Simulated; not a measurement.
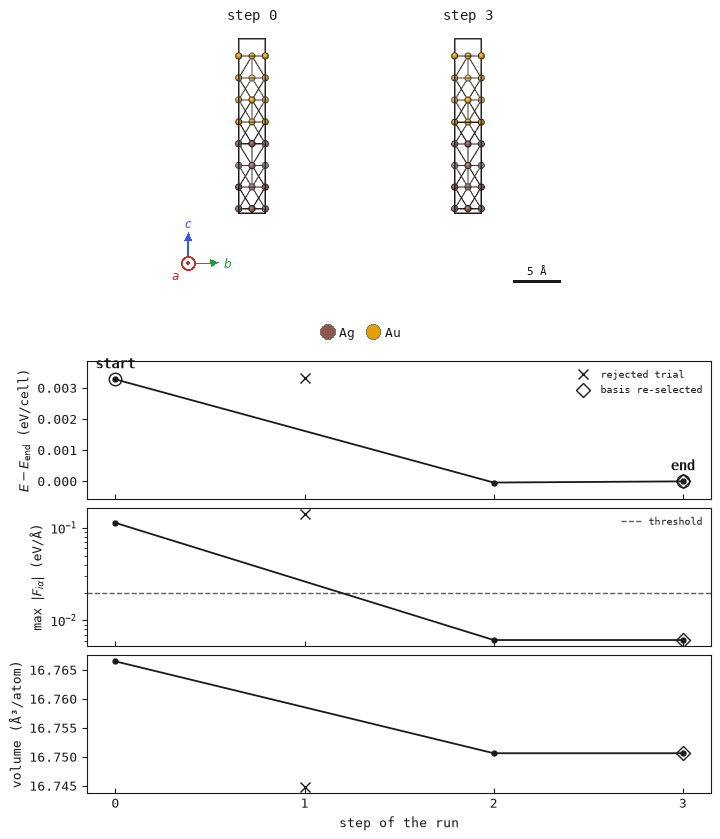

First and last geometry of a relaxation of an interface cell of composition AgAu, with the history of the run. Style: ball-and-stick. Shown: the conventional cell (2 times the calculation's cell), along the a axis. Lengths and directions refer to the drawn axes.

Case: coherent stack.

Method: DFT PBEsol, scalar-relativistic, plane waves, PAW.

The input:
```yaml
crystal:
  lattice:
    - [2.8669036825, 0.0, 0.0]
    - [-1.4334518412, 2.4828114192, 0.0]
    - [11.6672318004, 6.7360794207, 18.8440915443]
  atoms:
    - { symbol: Ag, position: [0.522691278, 0.261345639, 0.0265335158] }
    - { symbol: Ag, position: [0.5153178545, 0.2576589272, 0.1507537282] }
    - { symbol: Ag, position: [0.5079444309, 0.2539722154, 0.2749739406] }
    - { symbol: Ag, position: [0.5005710073, 0.2502855036, 0.399194153] }
    - { symbol: Au, position: [0.5005710073, 0.2502855036, 0.524194153] }
    - { symbol: Au, position: [0.5079444309, 0.2539722154, 0.6499739406] }
    - { symbol: Au, position: [0.5153178545, 0.2576589272, 0.7757537282] }
    - { symbol: Au, position: [0.522691278, 0.261345639, 0.9015335158] }
basis:
  ecutwfc: 420
kpoints:
  mp_grid: { grid: [12, 12, 2] }
hamiltonian:
  xc: pbesol
scf:
  occupations: { method: gaussian, width: 0.1 }
output:
  forces: true
  stress: true
  eigenvalues: true
  populations: true
  write_density: true
  write_potential: true
  elf: true
  volumetric_format: npy
relax:
  adjacent_minimum: "off"
  f_tol: 0.02
  max_steps: 70
  cell: { fix: [a, b, gamma], stress_tol: 0.15 }
```

Run as
```bash
dft run input.yaml --threads 2 --pin off --max-ram 5120MiB --backend cpu --events-out ev --progress --plain --runs-dir out
```

> Read the history and describe the run.

It converged. The largest moves relative to the cell, 0.026 Å, are those of Au5 and Au8. Au5 goes along [2 0 −1]. Largest moves by element: Au 0.026 Å, Ag 0.022 Å. Cell: a unchanged at 4.966 Å, b unchanged at 2.867 Å, c 18.898 → 18.880 Å (−0.1 %). Volume −0.1 %. Some distances before and after: Au5–Au6 2.875 → 2.892 Å, Ag1–Ag2 2.867 → 2.852 Å, Ag1–Au8 2.896 → 2.884 Å, Au5–Au6 (another image) 2.924 → 2.933 Å. After 1 accepted move (3 points after the start) the energy has fallen by 3.3 meV per cell of the calculation. The largest force component goes from 0.11 to 0.0061 eV/Å. Pressure: 0.64 GPa at the start and 0.67 GPa at the end. The line search rejected the trial step at point 1 of the run, counted from 0. At 1 point the geometry stayed and the basis and grid were re-selected for the new cell (energy shift of less than 0.05 meV per cell of the calculation at most each time).

| step | E − E(0), meV/atom | largest force component, eV/Å | pressure, GPa | volume, Å³/atom | note |
| --- | --- | --- | --- | --- | --- |
| 0 | 0.00 | 0.1136 | 0.64 | 16.766 |  |
| 1 | 0.01 | 0.1405 | 0.64 | 16.745 | rejected |
| 2 | -0.41 | 0.0061 | 0.67 | 16.751 |  |
| 3 | -0.41 | 0.0061 | 0.67 | 16.751 | same geometry, new basis |

The PBEsol cell relaxation behind this (8 atoms in its input) took 2.1 min of wall time on 2 threads of Intel Xeon Platinum 8259CL (Skylake/Cascade Lake), with a peak memory of 1 GiB. The host was shared with other jobs. The program was a development build.
